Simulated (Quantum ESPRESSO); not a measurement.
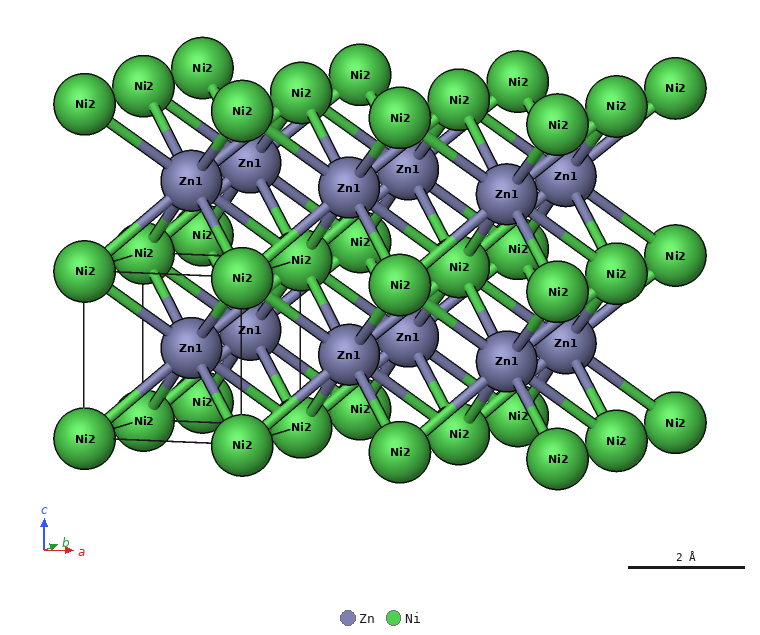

Fig. 1: The input geometry (ball-and-stick view of the cell of the calculation, repeated 3 × 2 × 2, seen slightly off an axis; atoms are numbered from 1 in the order of the input). Near neighbours in the crystal (not all of them lie inside the picture): Zn has 8 Ni at 2.49 to 2.55 Å; Ni has 8 Zn at 2.49 to 2.55 Å.

## ZnNi: wannier calculation (part 1 of 2)

System: ZnNi (2 atoms in the cell).
Method: Kohn-Sham DFT of a periodic cell, PBEsol, SG15 PBE 1.2, spin-polarised (Quantum ESPRESSO 7.5).

The structure derives from an entry of the Crystallography Open Database.

## What the program printed
```
This program is part of the open-source Quantum ESPRESSO suite
     for quantum simulation of materials; please cite
         "P. Giannozzi et al., J. Phys.:Condens. Matter 21 395502 (2009);
         "P. Giannozzi et al., J. Phys.:Condens. Matter 29 465901 (2017);
         "P. Giannozzi et al., J. Chem. Phys. 152 154105 (2020);
          URL
     in publications or presentations arising from this work. More details at

     IMPORTANT: XC functional enforced from input :
     Exchange-correlation= PBESOL
                           (   1   4  10   8   0   0   0)
     Any further DFT definition will be discarded
     Please, verify this is what you really want

     G-vector sticks info
     --------------------
     sticks:   dense  smooth     PW     G-vecs:    dense   smooth      PW
     Sum         673     673    197                13205    13205    2109

     Using Slab Decomposition

     bravais-lattice index     =            0
     lattice parameter (alat)  =       5.4959  a.u.
     unit-cell volume          =     166.0023 (a.u.)^3
     number of atoms/cell      =            2
     number of atomic types    =            2
     number of electrons       =        38.00
     number of Kohn-Sham states=           30
     kinetic-energy cutoff     =      70.0000  Ry
     charge density cutoff     =     280.0000  Ry
     scf convergence threshold =      4.0E-10
     mixing beta               =       0.3000
     number of iterations used =            8  TF        mixing
     Exchange-correlation= PBESOL
                           (   1   4  10   8   0   0   0)

     celldm(1)=   5.495890  celldm(2)=   0.000000  celldm(3)=   0.000000
     celldm(4)=   0.000000  celldm(5)=   0.000000  celldm(6)=   0.000000

     crystal axes: (cart. coord. in units of alat)
               a(1) = (   1.000000   0.000000   0.000000 )
               a(2) = (   0.000000   1.000000   0.000000 )
               a(3) = (   0.000000   0.000000   1.000000 )

     reciprocal axes: (cart. coord. in units 2 pi/alat)
               b(1) = (  1.000000  0.000000  0.000000 )
               b(2) = (  0.000000  1.000000  0.000000 )
               b(3) = (  0.000000  0.000000  1.000000 )

     PseudoPot. # 1 for Zn read from file:
     Zn_ONCV_PBE-1.2.upf
     Pseudo is Norm-conserving, Zval = 20.0
     Generated using ONCVPSP code by D. R. Hamann
     Using radial grid of  602 points,  6 beta functions with:
                l(1) =   0
                l(2) =   0
                l(3) =   1
                l(4) =   1
                l(5) =   2
                l(6) =   2

     PseudoPot. # 2 for Ni read from file:
     Ni_ONCV_PBE-1.2.upf
     Pseudo is Norm-conserving, Zval = 18.0
     Generated using ONCVPSP code by D. R. Hamann
     Using radial grid of  602 points,  6 beta functions with:
                l(1) =   0
                l(2) =   0
                l(3) =   1
                l(4) =   1
                l(5) =   2
                l(6) =   2

     atomic species   valence    mass     pseudopotential
     Zn               20.00    65.38000     Zn( 1.00)
     Ni               18.00    58.69340     Ni( 1.00)

     Starting magnetic structure
     atomic species   magnetization
     Zn              0.000
     Ni              0.056

     No symmetry found

   Cartesian axes

     site n.     atom                  positions (alat units)
         1        Zn     tau(   1) = (   0.4950460   0.5032780   0.5022670  )
         2        Ni     tau(   2) = (   0.0035460   0.0045840  -0.0062430  )

     number of k points=   172  Fermi-Dirac smearing, width (Ry)=  0.0037

     Number of k-points >= 100: set verbosity='high' to print them.

     Dense  grid:    13205 G-vectors     FFT dimensions: (  30,  30,  30)

     Generating pointlists ...
     new r_m :   0.3529 (alat units)  1.9394 (a.u.) for type    1
     new r_m :   0.3529 (alat units)  1.9394 (a.u.) for type    2

     Initial potential from superposition of free atoms

     starting charge      37.9458, renormalised to      38.0000
     Starting wfcs are random

     Self-consistent Calculation

     iteration #  1     ecut=    70.00 Ry     beta= 0.30
     ParO style diagonalization
     ethr =  1.00E-02,  avg # of iterations = 12.3

     total energy              =    -707.93624310 Ry
     estimated scf accuracy    <       0.53454123 Ry

     total magnetization       =     0.31 Bohr mag/cell
     absolute magnetization    =     0.31 Bohr mag/cell

     iteration #  2     ecut=    70.00 Ry     beta= 0.30
     RMM-DIIS diagonalization
     ethr =  1.41E-03,  avg # of iterations =  2.5

     total energy              =    -707.93941841 Ry
     estimated scf accuracy    <       0.10182270 Ry

     total magnetization       =     0.31 Bohr mag/cell
     absolute magnetization    =     0.32 Bohr mag/cell

     iteration #  3     ecut=    70.00 Ry     beta= 0.30
     RMM-DIIS diagonalization
     ethr =  2.68E-04,  avg # of iterations =  2.5

     total energy              =    -707.94125736 Ry
     estimated scf accuracy    <       0.01967695 Ry

     total magnetization       =     0.24 Bohr mag/cell
     absolute magnetization    =     0.28 Bohr mag/cell

     iteration #  4     ecut=    70.00 Ry     beta= 0.30
     RMM-DIIS diagonalization
     ethr =  5.18E-05,  avg # of iterations =  3.1

     total energy              =    -707.94580854 Ry
     estimated scf accuracy    <       0.00396985 Ry

     total magnetization       =     0.14 Bohr mag/cell
     absolute magnetization    =     0.17 Bohr mag/cell

     iteration #  5     ecut=    70.00 Ry     beta= 0.30
     RMM-DIIS diagonalization
     ethr =  1.04E-05,  avg # of iterations =  2.9

     total energy              =    -707.94623753 Ry
     estimated scf accuracy    <       0.00279065 Ry

     total magnetization       =     0.15 Bohr mag/cell
     absolute magnetization    =     0.18 Bohr mag/cell

     iteration #  6     ecut=    70.00 Ry     beta= 0.30
     ParO style diagonalization
     ethr =  7.34E-06,  avg # of iterations =  4.5

     total energy              =    -707.94682015 Ry
     estimated scf accuracy    <       0.00105435 Ry

     total magnetization       =     0.09 Bohr mag/cell
     absolute magnetization    =     0.11 Bohr mag/cell

     iteration #  7     ecut=    70.00 Ry     beta= 0.30
     RMM-DIIS diagonalization
     ethr =  2.77E-06,  avg # of iterations =  2.5

     total energy              =    -707.94590264 Ry
     estimated scf accuracy    <       0.00131271 Ry

     total magnetization       =     0.09 Bohr mag/cell
     absolute magnetization    =     0.11 Bohr mag/cell

     iteration #  8     ecut=    70.00 Ry     beta= 0.30
     RMM-DIIS diagonalization
     ethr =  2.77E-06,  avg # of iterations =  3.0

     total energy              =    -707.94641701 Ry
     estimated scf accuracy    <       0.00053410 Ry

     total magnetization       =     0.07 Bohr mag/cell
     absolute magnetization    =     0.08 Bohr mag/cell

     iteration #  9     ecut=    70.00 Ry     beta= 0.30
     RMM-DIIS diagonalization
     ethr =  1.41E-06,  avg # of iterations =  2.5

     total energy              =    -707.94643659 Ry
     estimated scf accuracy    <       0.00007242 Ry

     total magnetization       =     0.06 Bohr mag/cell
     absolute magnetization    =     0.06 Bohr mag/cell

     iteration # 10     ecut=    70.00 Ry     beta= 0.30
     RMM-DIIS diagonalization
     ethr =  1.91E-07,  avg # of iterations =  3.0

     total energy              =    -707.94646794 Ry
     estimated scf accuracy    <       0.00001756 Ry

     total magnetization       =     0.04 Bohr mag/cell
     absolute magnetization    =     0.05 Bohr mag/cell

     iteration # 11     ecut=    70.00 Ry     beta= 0.30
     ParO style diagonalization
     ethr =  4.62E-08,  avg # of iterations =  4.4

     total energy              =    -707.94649934 Ry
     estimated scf accuracy    <       0.00003146 Ry

     total magnetization       =     0.03 Bohr mag/cell
     absolute magnetization    =     0.03 Bohr mag/cell

     iteration # 12     ecut=    70.00 Ry     beta= 0.30
     RMM-DIIS diagonalization
     ethr =  4.62E-08,  avg # of iterations =  2.5

     total energy              =    -707.94648447 Ry
     estimated scf accuracy    <       0.00004187 Ry

     total magnetization       =     0.01 Bohr mag/cell
     absolute magnetization    =     0.01 Bohr mag/cell

     iteration # 13     ecut=    70.00 Ry     beta= 0.30
     RMM-DIIS diagonalization
     ethr =  4.62E-08,  avg # of iterations =  2.9

     total energy              =    -707.94649473 Ry
     estimated scf accuracy    <       0.00000081 Ry

     total magnetization       =     0.00 Bohr mag/cell
     absolute magnetization    =     0.00 Bohr mag/cell

     iteration # 14     ecut=    70.00 Ry     beta= 0.30
     RMM-DIIS diagonalization
     ethr =  2.14E-09,  avg # of iterations =  3.0

     total energy              =    -707.94649372 Ry
     estimated scf accuracy    <       0.00000282 Ry

     total magnetization       =     0.00 Bohr mag/cell
     absolute magnetization    =     0.00 Bohr mag/cell

     iteration # 15     ecut=    70.00 Ry     beta= 0.30
     RMM-DIIS diagonalization
     ethr =  2.14E-09,  avg # of iterations =  2.6

     total energy              =    -707.94649389 Ry
     estimated scf accuracy    <       0.00000094 Ry

     total magnetization       =     0.00 Bohr mag/cell
     absolute magnetization    =     0.00 Bohr mag/cell

     iteration # 16     ecut=    70.00 Ry     beta= 0.30
     ParO style diagonalization
     ethr =  2.14E-09,  avg # of iterations =  4.1

     total energy              =    -707.94649413 Ry
     estimated scf accuracy    <          2.6E-09 Ry

     total magnetization       =     0.00 Bohr mag/cell
     absolute magnetization    =     0.00 Bohr mag/cell

     iteration # 17     ecut=    70.00 Ry     beta= 0.30
     RMM-DIIS diagonalization
     ethr =  6.81E-12,  avg # of iterations =  3.0

     total energy              =    -707.94649413 Ry
     estimated scf accuracy    <          2.7E-09 Ry

     total magnetization       =     0.00 Bohr mag/cell
     absolute magnetization    =     0.00 Bohr mag/cell

     iteration # 18     ecut=    70.00 Ry     beta= 0.30
     RMM-DIIS diagonalization
     ethr =  6.81E-12,  avg # of iterations =  3.2

     total energy              =    -707.94649413 Ry
     estimated scf accuracy    <          9.4E-09 Ry

     total magnetization       =    -0.00 Bohr mag/cell
     absolute magnetization    =     0.00 Bohr mag/cell

     iteration # 19     ecut=    70.00 Ry     beta= 0.30
     RMM-DIIS diagonalization
     ethr =  6.81E-12,  avg # of iterations =  2.9

     total energy              =    -707.94649413 Ry
     estimated scf accuracy    <          7.4E-10 Ry

     total magnetization       =    -0.00 Bohr mag/cell
     absolute magnetization    =     0.00 Bohr mag/cell

     iteration # 20     ecut=    70.00 Ry     beta= 0.30
     RMM-DIIS diagonalization
     ethr =  1.94E-12,  avg # of iterations =  2.6
```

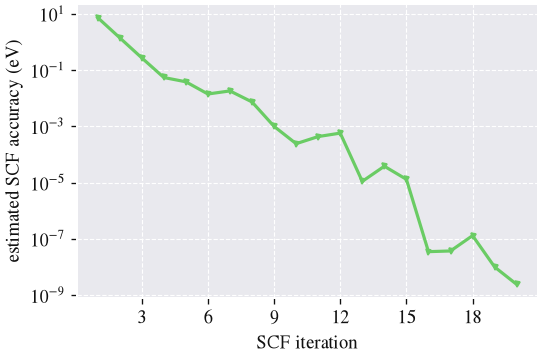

Fig. 2: Convergence of the self-consistent field: estimated SCF accuracy against the iteration. The field takes 20 iterations in all.

```
     Magnetic moment per site  (integrated on atomic sphere of radius R)
     atom   1 (R=0.353)  charge= 18.4621  magn=  0.0000
     atom   2 (R=0.353)  charge= 16.6788  magn= -0.0000

     End of self-consistent calculation

     Number of k-points >= 100: set verbosity='high' to print the bands.

     the Fermi energy is    18.0935 ev

!    total energy              =    -707.94649413 Ry
     estimated scf accuracy    <          1.8E-10 Ry
     smearing contrib. (-TS)   =      -0.00076672 Ry
     internal energy E=F+TS    =    -707.94572741 Ry

     The total energy is F=E-TS. E is the sum of the following terms:
     one-electron contribution =    -359.52200336 Ry
     hartree contribution      =     196.25870702 Ry
     xc contribution           =     -65.89259290 Ry
     ewald contribution        =    -478.78983817 Ry

     total magnetization       =    -0.00 Bohr mag/cell
     absolute magnetization    =     0.00 Bohr mag/cell

     convergence has been achieved in  20 iterations

     Forces acting on atoms (cartesian axes, Ry/au):

     atom    1 type  1   force =     0.00511995    0.00078323   -0.00512174
     atom    2 type  2   force =    -0.00511995   -0.00078323    0.00512174

     Total force =     0.010301     Total SCF correction =     0.000000

     Computing stress (Cartesian axis) and pressure

          total   stress  (Ry/bohr**3)                   (kbar)     P=     -102.35
  -0.00069677   0.00000083  -0.00000538         -102.50        0.12       -0.79
   0.00000083  -0.00069383  -0.00000083            0.12     -102.07       -0.12
  -0.00000538  -0.00000083  -0.00069678           -0.79       -0.12     -102.50

=------------------------------------------------------------------------------=
   JOB DONE.
=------------------------------------------------------------------------------=
```

## File nscf.out
```
This program is part of the open-source Quantum ESPRESSO suite
     for quantum simulation of materials; please cite
         "P. Giannozzi et al., J. Phys.:Condens. Matter 21 395502 (2009);
         "P. Giannozzi et al., J. Phys.:Condens. Matter 29 465901 (2017);
         "P. Giannozzi et al., J. Chem. Phys. 152 154105 (2020);
          URL
     in publications or presentations arising from this work. More details at

     IMPORTANT: XC functional enforced from input :
     Exchange-correlation= PBESOL
                           (   1   4  10   8   0   0   0)
     Any further DFT definition will be discarded
     Please, verify this is what you really want

     Atomic positions and unit cell read from directory:
     ./tmp/pwscf.save/

     G-vector sticks info
     --------------------
     sticks:   dense  smooth     PW     G-vecs:    dense   smooth      PW
     Sum         673     673    241                13205    13205    2777

     Using Slab Decomposition

     bravais-lattice index     =            0
     lattice parameter (alat)  =       5.4959  a.u.
     unit-cell volume          =     166.0023 (a.u.)^3
     number of atoms/cell      =            2
     number of atomic types    =            2
     number of electrons       =        38.00
     number of Kohn-Sham states=           30
     kinetic-energy cutoff     =      70.0000  Ry
     charge density cutoff     =     280.0000  Ry
     Exchange-correlation= PBESOL
                           (   1   4  10   8   0   0   0)

     celldm(1)=   5.495890  celldm(2)=   0.000000  celldm(3)=   0.000000
     celldm(4)=   0.000000  celldm(5)=   0.000000  celldm(6)=   0.000000
```

A run of the Quantum ESPRESSO calculation behind this (2 atoms in its input) took 12 min on one thread of Arm Neoverse V2. The host was shared with other jobs, which can slow a run.
